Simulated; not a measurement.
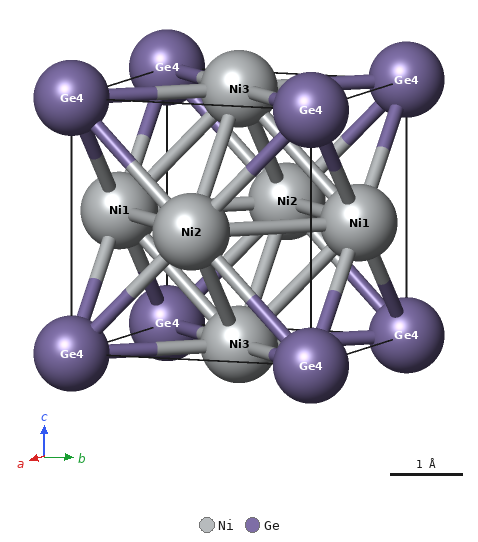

Fig. 1: The structure (ball-and-stick view of the cell of the calculation, seen slightly off an axis; atoms are numbered from 1 in the order of the input).

**Ni$_{3}$Ge: one change and its effect**

System: Ni$_{3}$Ge (Pm-3m, 4 atoms in the cell).
Method of run 1: DFT PBE, scalar-relativistic, plane waves, PAW, no spin polarisation (unnamed code).

The structure derives from a Materials Project entry. Text and figures count atoms from 1; the logs count them from 0 in places.

Input file, run 1:
```yaml
crystal:
  lattice:
    - [3.6041448288, 0.0, 0.0]
    - [0.0, 3.6041448288, 0.0]
    - [0.0, 0.0, 3.6041448288]
  atoms:
    - { symbol: Ni, position: [0.5, 0.0, 0.5] }
    - { symbol: Ni, position: [0.0, 0.5, 0.5] }
    - { symbol: Ni, position: [0.5, 0.5, 0.0] }
    - { symbol: Ge, position: [0.0, 0.0, 0.0] }
basis:
  ecutwfc: 420
kpoints:
  mp_grid: { grid: [12, 12, 12] }
hamiltonian:
  xc: pbe
scf:
  occupations: { method: fermi_dirac, width: 0.15 }
output:
  forces: true
  stress: true
  eigenvalues: true
```

Launched with:
```bash
dft run input.yaml --threads 2 --pin off --max-ram 7168MiB --backend cpu --events-out ev --progress --plain --runs-dir out
```

Hardware: 2 threads of Arm Neoverse V2, 24 GiB of memory available, shared host.

Output, shortened to warnings, some set-up lines, iterations and results (run 1):
```
Basis set: ecut = 420 eV, 925 PW (Γ), exchange–correlation on 50×50×50 points (8 copies of the dense FFT grid, shifted against one another)
Symmetry: 48 space group operations
k-points: 84 of 1728
Initial density: superposition of atomic densities (neutral atoms: chi_scale 0, normalization atom), corrected by the library's trained network
[...]
SCF iter   1: F=—  HF=-21815.356735 eV  |F-HF|=—  |Δ(HF+E_count)|=         —  Δρ=2.73e-3  dr2=3.44e-3  ethr=1.77e-3  ⟨swp⟩=5.4  Hψ=11005  notcnv=0  defer=4
SCF iter   2: F=—  HF=-21815.356675 eV  |F-HF|=—  |Δ(HF+E_count)|=   5.93e-5  Δρ=1.43e-3  dr2=1.34e-3  ethr=5.05e-6  ⟨swp⟩=2.1  Hψ=6939  notcnv=0  defer=5
SCF iter   3: F=—  HF=-21815.356486 eV  |F-HF|=—  |Δ(HF+E_count)|=   1.89e-4  Δρ=7.84e-4  dr2=3.65e-4  ethr=1.97e-6  ⟨swp⟩=2.5  Hψ=4908  notcnv=0  defer=5
SCF iter   4: F=—  HF=-21815.356404 eV  |F-HF|=—  |Δ(HF+E_count)|=   8.20e-5  Δρ=1.79e-4  dr2=2.18e-5  ethr=5.36e-7  ⟨swp⟩=2.6  Hψ=5105  notcnv=0  defer=5
SCF iter   5: F=—  HF=-21815.356451 eV  |F-HF|=—  |Δ(HF+E_count)|=   4.69e-5  Δρ=6.42e-5  dr2=1.11e-6  ethr=3.21e-8  ⟨swp⟩=2.0  Hψ=4763  notcnv=0  defer=5
SCF iter   6: F=—  HF=-21815.356451 eV  |F-HF|=—  |Δ(HF+E_count)|=   2.05e-7  Δρ=2.79e-5  dr2=2.13e-7  ethr=1.63e-9  ⟨swp⟩=2.0  Hψ=5634  notcnv=0  defer=5
SCF iter   7: F=-21815.356451 eV  HF=-21815.356451 eV  |F-HF|=1.39e-8  |Δ(HF+E_count)|=   1.47e-7  Δρ=8.02e-6  dr2=2.99e-8  ethr=1.47e-10  ⟨swp⟩=6.2  Hψ=14188  notcnv=0
SCF 1 converged in 7 iterations: F = -21815.356451 eV  dr2 = 2.99e-8
SCF converged after 7 iterations
Free energy (F): -21815.356451 eV
Harris-Foulkes:  -21815.356451 eV  (|F-HF|=1.39e-8)
Internal energy: -21815.163339 eV  (E = F + TS)
E sigma→0 (E₀):  -21815.259895 eV
Entropy (-TS):   -0.193112 eV (-48.278 meV/atom)
Fermi energy:    17.436272 eV
--- Per-component energies (eV) ---
  E_band       = -916.850586
  E_kinetic    = 963.032703
  E_local      = -12528.636519  (includes V_loc(G=0)·N_el)
  E_nonlocal   = 2334.203768
  E_hartree    = 5306.826762
  E_xc         = -330.546057
  E_vxc        = -393.617001  (∫ρ·V_xc dr)
  E_paw        = -6918.244673  (= ΣΔE_a)
  E_vpaw       = -1905.482417  (= ΣTr[D̂ρ^β])
  E_aug_tail   = 0.001766  (compensation charges beyond the density's cutoff)
  E_ewald      = -10641.801088
  E_smearing   = -0.193112  (= −TS)
  E_closure    = -0.000000  (closes the sum)
  Σ components = -21815.356451   (vs F -21815.356451, Δ=0.00e0)
--- Forces (eV/Å), atoms counted from 1 ---
  atom   1  Ni     0.00000000    -0.00000000     0.00000000
  atom   2  Ni     0.00000000    -0.00000000    -0.00000000
  atom   3  Ni     0.00000000    -0.00000000    -0.00000000
  atom   4  Ge    -0.00000000     0.00000000     0.00000000
  max |Σ_I F_I| component: 1.99e-28 eV/Å
--- Stress (GPa, compression-positive) ---
       -3.543020      -0.000000       0.000000
        0.000000      -3.543020       0.000000
       -0.000000       0.000000      -3.543020
  P = ⅓ Tr σ = -3.5430 GPa (-35.430 kbar)
```

Run 2 used a changed input.

The two runs side by side:

| quantity | run 1 | run 2 |
| --- | --- | --- |
| outcome | converged | converged |
| free energy per atom (eV) | −5453.8391 | −5447.5451 |
| energy per atom, smearing taken to zero (eV) | −5453.8150 | −5447.5177 |
| gap on the mesh (eV) | 0.00 | 0.00 |
| pressure (GPa) | −3.54 | −3.09 |
| largest force (eV/Å) | 0.000 | 0.000 |
| SCF iterations | 7 | 9 |
| irreducible k-points | 84 | 84 |
| plane waves at Γ | 925 | 925 |
| wall time (shared host) | 4.3 s | 4.8 s |

Which change of the input explains these differences?

The change (lines with − go, lines with + come):
```diff
+  pseudopotentials: { kind: paw, source: jth }
```

The total energies belong to different models, so their difference says nothing on which is more stable or more accurate. The pressure goes from −3.54 to −3.09 GPa. The SCF takes 9 iterations against 7. The two runs start from different initial densities, which also moves the count.

Output, shortened to warnings, some set-up lines, iterations and results (run 2):
```
Warning: basis.ecutwfc = 420 eV is below the records' recommended 2400 eV, and the density's cutoff is lower with it unless basis.ecutrho_ratio is high enough to keep the records' density cutoff: compare with a run at a higher cutoff
Warning: [file] the checks of this Ni dataset prove no rule for summing its radial tables, as where they were carried onto another mesh than they were made on, and Gregory's rule is taken, under which a leading mesh point left out moves its sums only by what lay on the interval it spanned. That does not make them correct, and they differ from Quantum ESPRESSO's on this file; a re-export a …
Warning: [file] the checks of this Ge dataset prove no rule for summing its radial tables, as where they were carried onto another mesh than they were made on, and Gregory's rule is taken, under which a leading mesh point left out moves its sums only by what lay on the interval it spanned. That does not make them correct, and they differ from Quantum ESPRESSO's on this file; a re-export a …
Basis set: ecut = 420 eV, 925 PW (Γ), exchange–correlation on 50×50×50 points (8 copies of the dense FFT grid, shifted against one another)
Symmetry: 48 space group operations
k-points: 84 of 1728
Initial density: superposition of atomic densities (chi_scale 0.1, normalization cell, long waves kept (reshape's long-wave potential 0.00 eV rms))
[...]
SCF iter   1: F=—  HF=-21791.303410 eV  |F-HF|=—  |Δ(HF+E_count)|=         —  Δρ=9.17e-2  dr2=3.78e0  ethr=3.10e-3  ⟨swp⟩=9.7  Hψ=19049  notcnv=0  defer=5
SCF iter   2: F=—  HF=-21790.716237 eV  |F-HF|=—  |Δ(HF+E_count)|=   5.87e-1  Δρ=5.90e-2  dr2=2.04e0  ethr=3.10e-3  ⟨swp⟩=3.2  Hψ=5195  notcnv=0  defer=45
SCF iter   3: F=—  HF=-21790.225535 eV  |F-HF|=—  |Δ(HF+E_count)|=   4.91e-1  Δρ=1.25e-2  dr2=1.37e-1  ethr=3.00e-3  ⟨swp⟩=3.1  Hψ=5630  notcnv=0  defer=45
SCF iter   4: F=—  HF=-21790.185961 eV  |F-HF|=—  |Δ(HF+E_count)|=   3.96e-2  Δρ=4.83e-3  dr2=7.28e-3  ethr=2.02e-4  ⟨swp⟩=2.2  Hψ=6526  notcnv=0  defer=32
SCF iter   5: F=—  HF=-21790.181775 eV  |F-HF|=—  |Δ(HF+E_count)|=   4.19e-3  Δρ=2.18e-3  dr2=2.89e-3  ethr=1.07e-5  ⟨swp⟩=2.0  Hψ=4097  notcnv=0  defer=32
SCF iter   6: F=—  HF=-21790.180552 eV  |F-HF|=—  |Δ(HF+E_count)|=   1.22e-3  Δρ=3.78e-4  dr2=1.23e-4  ethr=4.25e-6  ⟨swp⟩=2.0  Hψ=4576  notcnv=0  defer=32
SCF iter   7: F=—  HF=-21790.180496 eV  |F-HF|=—  |Δ(HF+E_count)|=   5.60e-5  Δρ=9.94e-5  dr2=5.71e-6  ethr=1.80e-7  ⟨swp⟩=2.0  Hψ=5387  notcnv=0  defer=32
SCF iter   8: F=—  HF=-21790.180484 eV  |F-HF|=—  |Δ(HF+E_count)|=   1.20e-5  Δρ=3.67e-5  dr2=4.69e-7  ethr=8.40e-9  ⟨swp⟩=2.0  Hψ=5260  notcnv=0  defer=32
SCF iter   9: F=-21790.180483 eV  HF=-21790.180484 eV  |F-HF|=7.40e-8  |Δ(HF+E_count)|=   1.85e-7  Δρ=1.24e-5  dr2=5.08e-8  ethr=1.47e-10  ⟨swp⟩=10.0  Hψ=19103  notcnv=0
SCF 1 converged in 9 iterations: F = -21790.180483 eV  dr2 = 5.08e-8
SCF converged after 9 iterations
Free energy (F): -21790.180483 eV
Harris-Foulkes:  -21790.180484 eV  (|F-HF|=7.40e-8)
Internal energy: -21789.961398 eV  (E = F + TS)
E sigma→0 (E₀):  -21790.070941 eV
Entropy (-TS):   -0.219086 eV (-54.771 meV/atom)
Fermi energy:    19.358870 eV
--- Per-component energies (eV) ---
  E_band       = -795.504154
  E_kinetic    = 2638.379507
  E_local      = -11114.054721  (includes V_loc(G=0)·N_el)
  E_nonlocal   = -843.637087
  E_hartree    = 3815.785296
  E_xc         = -621.749463
  E_vxc        = -806.259426  (∫ρ·V_xc dr)
  E_paw        = -5022.881743  (= ΣΔE_a)
  E_vpaw       = 1698.523398  (= ΣTr[D̂ρ^β])
  E_aug_tail   = -0.002099  (compensation charges beyond the density's cutoff)
  E_ewald      = -10641.801088
  E_smearing   = -0.219086  (= −TS)
  E_closure    = 0.000000  (closes the sum)
  Σ components = -21790.180483   (vs F -21790.180483, Δ=0.00e0)
--- Forces (eV/Å), atoms counted from 1 ---
  atom   1  Ni     0.00000000    -0.00000000    -0.00000000
  atom   2  Ni     0.00000000     0.00000000     0.00000000
  atom   3  Ni     0.00000000    -0.00000000    -0.00000000
  atom   4  Ge    -0.00000000    -0.00000000     0.00000000
  max |Σ_I F_I| component: 2.66e-28 eV/Å
--- Stress (GPa, compression-positive) ---
       -3.087013      -0.000000      -0.000000
       -0.000000      -3.087013       0.000000
       -0.000000       0.000000      -3.087013
  P = ⅓ Tr σ = -3.0870 GPa (-30.870 kbar)
```

For both runs: Results are sensitive to the k-point mesh. The run has no spin polarisation, so a magnetic state may lie lower. For run 2: These settings are looser than, or depart from, a standard set-up, so the numbers are not reference values for this system. Warnings: the cutoff is below the recommended one.
